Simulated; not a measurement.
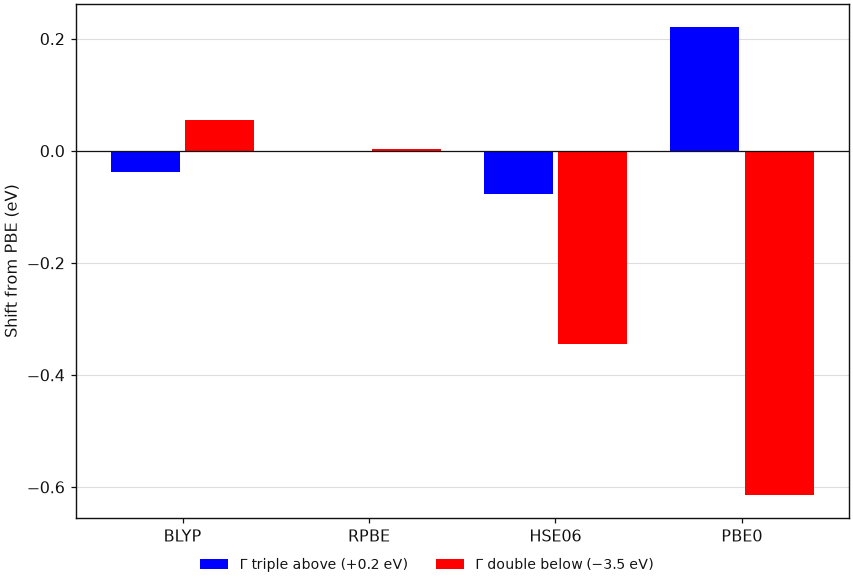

Levels near the Fermi level of CsCl-type RuAl, space group Pm-3m (No. 221), 2 atoms in the cell (cubic a = 2.992 Å), a metal, by five methods on one cell, as shifts from PBE. Each level is counted from the Fermi level of its run and named by k point, degeneracy (spin aside) and side; the legend gives its PBE energy.

Q: Which method departs most from PBE, and how?

A: PBE0: it moves Γ triple above by +0.22 eV and Γ double below by −0.61 eV. Exact exchange pushes filled levels down from the Fermi level and so widens the occupied bands.

```
method  Γ triple above (eV)  Γ double below (eV)
  BLYP                 0.20                −3.44
   PBE                 0.24                −3.49
  RPBE                 0.24                −3.49
 HSE06                 0.16                −3.84
  PBE0                 0.46                −4.11
```

Settings. BLYP: built-in PAW, 9×9×9 k mesh, 420 eV cutoff, Fermi-Dirac smearing of 0.05 eV. PBE: built-in PAW, 9×9×9 k mesh, 420 eV cutoff, Fermi-Dirac smearing of 0.05 eV. RPBE: built-in PAW, 9×9×9 k mesh, 420 eV cutoff, Fermi-Dirac smearing of 0.05 eV. HSE06: built-in PAW, 6×6×6 k mesh, 420 eV cutoff, Fermi-Dirac smearing of 0.05 eV. PBE0: built-in PAW, 6×6×6 k mesh, 420 eV cutoff, Fermi-Dirac smearing of 0.05 eV. No run carries moments or holds spin-orbit coupling.

BLYP, RPBE, HSE06 and PBE0: the PAW data sets were made with another functional. HSE06 and PBE0: the k mesh is thin for exact exchange. PBE0: unscreened exact exchange wrongly thins out the states at the Fermi level of a metal. The meshes or smearings differ, which moves the Fermi levels.

Wall times with 2 atoms in the input: PBE single point, 0.61 s on 2 threads; RPBE band structure, 1.1 s on 2 threads; BLYP band structure, 1.1 s on 2 threads; HSE06 single point, 17 s on one NVIDIA H100 GPU, with 2 threads; PBE0 single point, 33 s on one NVIDIA H100 GPU, with 2 threads. They ran on 2 threads of AMD EPYC 7R13 (Zen 3) or Arm Neoverse V1, plus one NVIDIA H100 GPU for 2 of the runs. The times give a sense of scale, and aren't a controlled comparison. The hosts were shared, so the times are rough. The program was a development build.
